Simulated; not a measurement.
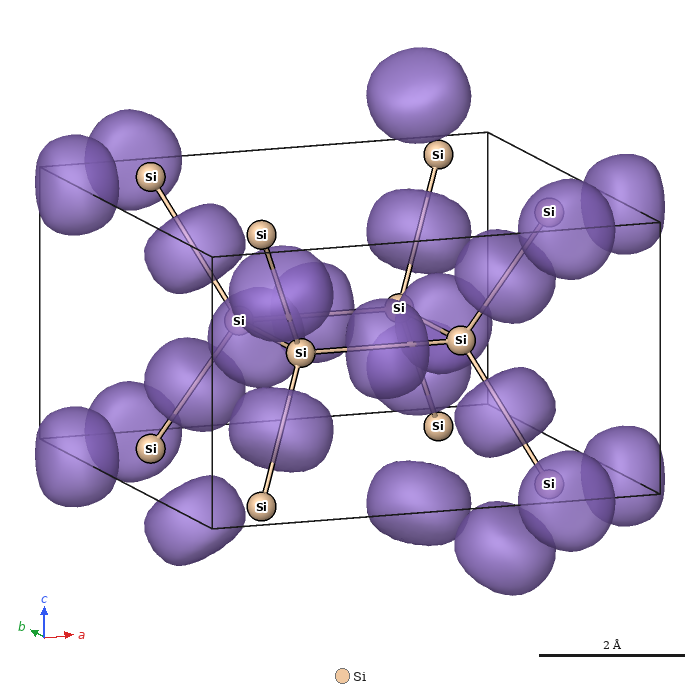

Figure 1: Si. Isosurface of the electron localisation function at 0.8 (purple), seen slightly off an axis. Core shells and regions of very low density are left out. Sticks mark near contacts.

Space group I4/mmm; a cell that goes back to a database of computed crystals (as listed there, or changed since), not necessarily the ambient phase.

Computed with Kohn-Sham DFT of a periodic cell, r2SCAN, built-in PAW.

In a PAW calculation such maps are meaningful between the atoms, not at the nuclei.

Where are the electrons localised?

Answer. At this value the surface marks out 16 regions between bonded Si–Si atoms (shared pairs), counted in one cell of 8 atoms. Any copies at cell faces, edges or corners count once. Profiles from the grid: Si–Si (2.34 Å): the ELF peaks at about 0.95 between the atoms; a covalent bond.

A run of the r2SCAN band structure behind this (4 atoms in its input) needed 14 s of wall time on one thread of Intel Xeon at 2.3 GHz, with a peak memory of 0.67 GiB. The host was shared, so the time is rough. The program was a development build.
